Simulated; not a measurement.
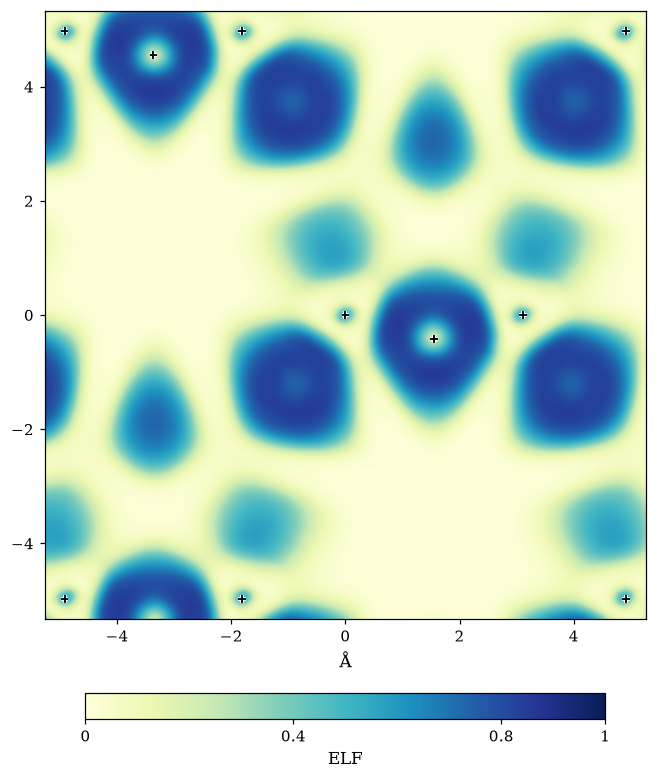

The electron localisation function on a plane through atoms (crosses mark nuclei in the plane).

Theory: DFT r2SCAN, scalar-relativistic, plane waves, PAW.

Candidates:
A. SiO2, a = 9.84 Å, b = 8.55 Å, c = 5.10 Å, α = 90.00°, β = 90.00°, γ = 90.00°. Space group Ima2; a cell that goes back to a database of computed crystals (as listed there, or changed since), not necessarily the ambient phase.
B. Li3TaO4, a = 4.09 Å, b = 4.09 Å, c = 8.52 Å, α = 90.00°, β = 90.00°, γ = 90.00°. Space group I4/mmm; a cell that goes back to a database of computed crystals (as listed there, or changed since), not necessarily the ambient phase.

**Which candidate gave the map?**

Candidate A: SiO2 on the (011̄) plane of the conventional cell, which holds Si and O. Si–O (1.62 Å): the ELF peaks at about 0.85 between the atoms, as expected for a short, strongly polar bond.

Wall-clock times: r2SCAN single point (8 atoms), 45 s on 2 threads of Intel Xeon at 2.5 GHz (Skylake/Cascade Lake); r2SCAN cell relaxation (12 atoms), 5.6 min on 2 threads of Arm Neoverse V2. Each time covers all that its run computed. The hosts were shared, and the program was a development build.
